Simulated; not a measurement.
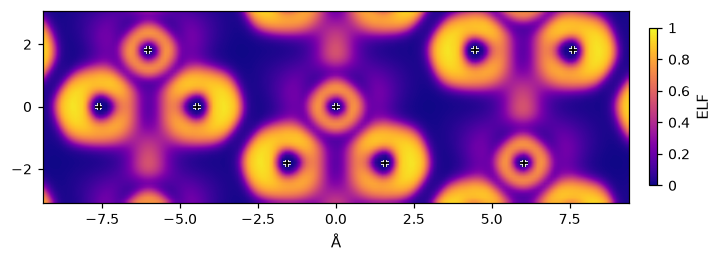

The electron localisation function on a plane through atoms (crosses mark nuclei in the plane).

Computed with DFT PBE+D3(BJ), scalar-relativistic, plane waves, PAW.

Candidates:
A. KP12 (slab), a = 6.65 Å, b = 5.36 Å, c = 24.65 Å, α = 90.00°, β = 90.00°, γ = 108.06°. Relaxed with some atoms or directions held in place (force components of up to 1.0 eV/Å remain); computed without spin polarisation.
B. WS2, a = 3.16 Å, b = 3.16 Å, c = 18.12 Å, α = 90.00°, β = 90.00°, γ = 120.00°. Space group R3m.
C. B5N5O (slab), a = 2.51 Å, b = 2.51 Å, c = 32.23 Å, α = 90.00°, β = 90.00°, γ = 120.00°. Spin-polarised.

> Which system is this?

Candidate B: WS2 on the (110) plane of the conventional cell, which holds W and S. W–S (2.41 Å): the ELF peaks at about 0.85 in the valence shell of S, 0.8 Å from its nucleus, and is about 0.50 at the midpoint.

Wall-clock times, where recorded: PBE+D3(BJ) single point (11 atoms), 16 s; PBE+D3(BJ) relaxation (13 atoms), 9.1 min. They ran on 2 threads of AMD EPYC 7R43 (Zen 3). This isn't a like-for-like benchmark. The hosts were shared, so the times are rough. The program was a development build.
